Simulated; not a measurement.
SnO2: several calculations on one system

### Relaxation

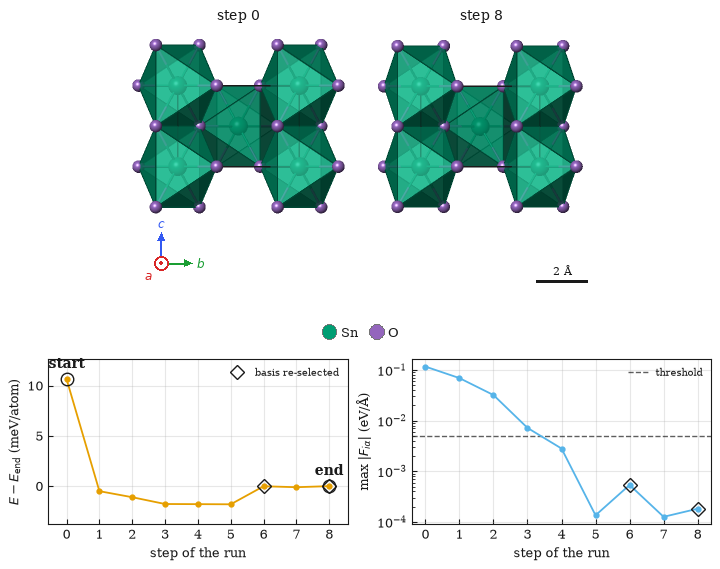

First and last geometry of a relaxation of a crystal of SnO2 (set up in Pnnm), with the history of the run. A polyhedral model of the cell of the calculation, seen along the a axis.

All numbers below come from DFT PBEsol, scalar-relativistic, plane waves, PAW.

Input file:
```yaml
crystal:
  lattice:
    - [4.788004, 0.0, 0.0]
    - [0.0, 4.866582, 0.0]
    - [0.0, 0.0, 3.240898]
  atoms:
    - { symbol: Sn, position: [0.5, 0.5, 0.5] }
    - { symbol: Sn, position: [0.0, 0.0, 0.0] }
    - { symbol: O, position: [0.291855, 0.321042, 0.0] }
    - { symbol: O, position: [0.791855, 0.178958, 0.5] }
    - { symbol: O, position: [0.208145, 0.821042, 0.5] }
    - { symbol: O, position: [0.708145, 0.678958, 0.0] }
basis:
  ecutwfc: 420
kpoints:
  mp_grid: { grid: [6, 6, 8] }
hamiltonian:
  xc: pbesol
scf:
  occupations: { method: gaussian, width: 0.02 }
output:
  forces: true
  stress: true
  eigenvalues: true
relax:
  adjacent_minimum: "off"
  f_tol: 0.005
  max_steps: 80
  cell: { stress_tol: 0.05 }
```

Run as
```bash
dft run input.yaml --threads 1 --pin off --max-ram 2560MiB --backend cpu --events-out ev --progress --plain --runs-dir out
```

### What do the curves and the structures tell?

It converged. The largest moves relative to the cell, 0.098 Å, are those of O3, O4, O5 and O6. O5 goes along [−1 −1 0]. Sn stays in place. The volume changes by −3.3 %, with a 4.788 → 4.769 Å (−0.4 %), b 4.867 → 4.770 Å (−2.0 %), c 3.241 → 3.212 Å (−0.9 %). Among the contacts that change: Sn1–O4 2.096 → 2.066 Å, Sn1–O3 2.092 → 2.070 Å. The space group (tolerance 0.01 Å) goes from Pnnm (No. 58) to P4_2/mnm (No. 136). After 6 accepted moves (8 points after the start) the energy has fallen by 10.7 meV per atom. Largest force component: 0.12 eV/Å at the start, 0.00018 eV/Å at the end. Pressure: −6.33 GPa at the start and −0.01 GPa at the end. At 2 points the geometry stayed and the basis and grid were re-selected for the new cell (energy shift of 1.8 meV per atom at most each time).

### A change

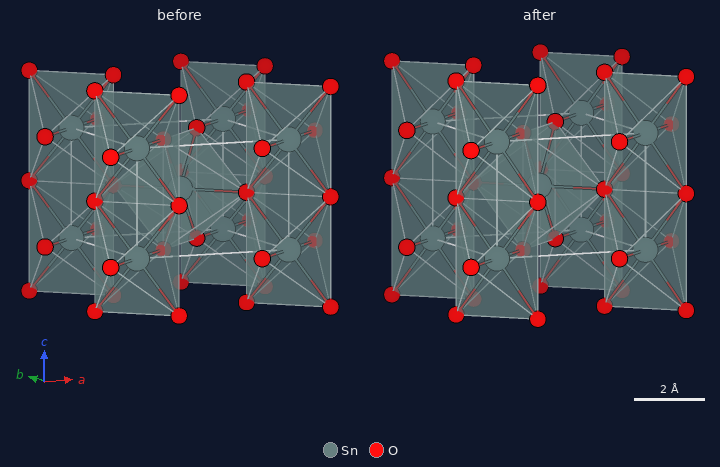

Left: a crystal of SnO₂. Right: the same structure after one change, at the same scale. Style: polyhedral. Shown: the cell of the calculation, slightly off an axis.

The calculation used DFT PBEsol, scalar-relativistic, plane waves, PAW. Settings: plane-wave cutoff 420 eV; k-point mesh 6 × 6 × 8; occupations gaussian; smearing width 0.02 eV; no spin polarisation.

**What distinguishes the right structure from the left one?**

Uniaxial strain along c, +6.0 %, is applied. The a and b axes and the atoms are relaxed.

**What does the change do?**

The energy rises by 35.3 meV per atom. Pressure: 0.0 GPa before, −5.0 GPa after. The principal stresses (compression positive) are −15.0 GPa along c and none across it. The drawn cell changes as follows: a 4.769 → 4.669 Å (−2.1 %), b 4.770 → 4.669 Å (−2.1 %), c 3.212 → 3.405 Å (+6.0 %); the volume changes by +1.6 %. The largest moves relative to the cell, 0.011 Å, are those of O atoms. Sn stays in place. Among the bonded contacts that change: O–Sn 2.069 → 2.034 to 2.123 Å. The space group stays P4_2/mnm (No. 136).

### Series

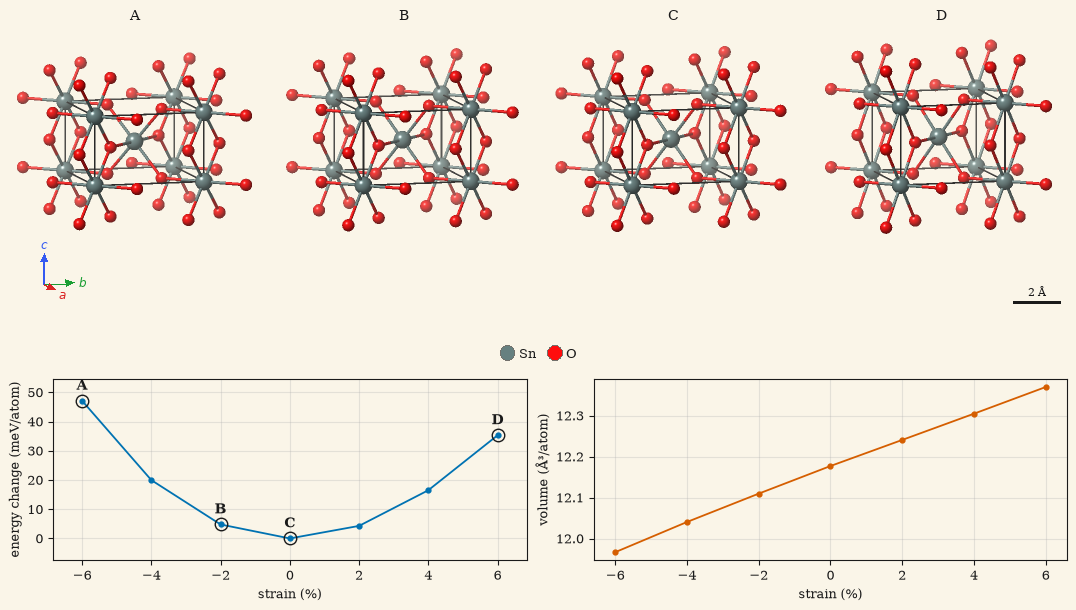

Members of a series of calculations on crystalline SnO2 (set up in Pnnm), marked on the first curve. A ball-and-stick model of the cell of the calculation, seen slightly off an axis.

Level of theory: DFT PBEsol, scalar-relativistic, plane waves, PAW. (plane-wave cutoff 420 eV; k-point mesh 6 × 6 × 8; occupations gaussian; smearing width 0.02 eV; no spin polarisation)

Q: Which kind of strain is it, and how does the structure respond?

A: Uniaxial strain along c; a, b and atoms relaxed. A (strain −6.0 %): energy change 47.1 meV/atom, volume 11.97 Å³ per atom. B (strain −2.0 %): energy change 4.8 meV/atom, volume 12.11 Å³ per atom. C (strain 0.0 %): energy change 0.0 meV/atom, volume 12.18 Å³ per atom. D (strain 6.0 %): energy change 35.3 meV/atom, volume 12.37 Å³ per atom. The rest compares A with D. The drawn cell changes as follows: a 4.876 → 4.669 Å (−4.3 %), b 4.877 → 4.669 Å (−4.3 %), c 3.019 → 3.405 Å (+12.8 %); the volume changes by +3.4 %. Among the bonded contacts that change: O–Sn 2.028 → 2.123 Å, O–Sn 2.095 → 2.034 Å.

Wall times with 6 atoms in the input, where recorded: PBEsol single point, 11 s; PBEsol cell relaxation (7 runs), 75 to 98 s each. They ran on one thread of Arm Neoverse V1. Each time covers all that its run computed. The hosts were shared, and the program was a development build.
